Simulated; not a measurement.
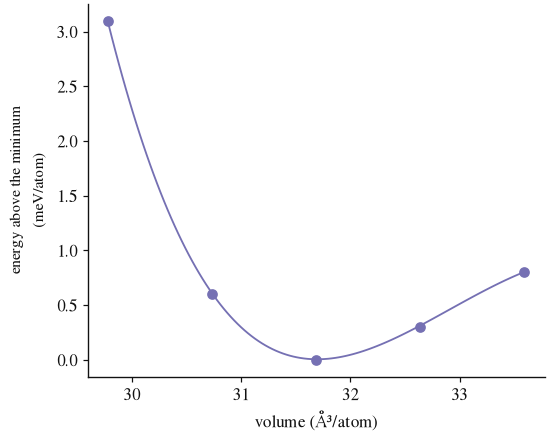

The figure shows the energy above the minimum against volume.

Calculation: third-order Birch-Murnaghan fit to density functional energies at scaled volumes of the given relaxed cell, shape and atoms relaxed at each volume (as far as symmetry leaves them free); energies count from the fitted minimum; plane waves with PAW datasets, Γ-centred k mesh. Level: PBE, no spin polarisation.

> For which of these solids was it computed?
A. ZrO₂, P4_2/nmc (No. 137)
B. Bi₂Se₃, R-3m (No. 166)
C. InGa₂N₃, Cmc2_1 (No. 36)

B, Bi₂Se₃: energy above the minimum from 0.0 meV/atom to 3.1 meV/atom, V0 31.7 Å³/atom, B0 4.95 GPa. The others give: ZrO₂, energy above the minimum from 0.0 meV/atom to 23.5 meV/atom, V0 11.55 Å³/atom, B0 155 GPa; InGa₂N₃, energy above the minimum from 0.0 meV/atom to 25.2 meV/atom, V0 13.03 Å³/atom, B0 154 GPa.

For Bi₂Se₃, limits of the calculation: a crossing between the sampled k points may be missed; coarse k mesh; pressure derivative unusual; weakly bound, no dispersion correction.

For InGa₂N₃, limits of the calculation: a crossing between the sampled k points may be missed.

Wall time of the runs with 5 to 12 atoms in the input, where recorded: PBE cell relaxation (3 runs), 12 s to 2.4 min each; PBE fixed-volume relaxation (12 runs), 19 s to 1.9 min each. They ran on 1 to 2 threads of various AMD EPYC, Arm Neoverse and Intel Xeon processors. Each time covers all that its run computed. The hosts were shared with other jobs. The program was a development build.
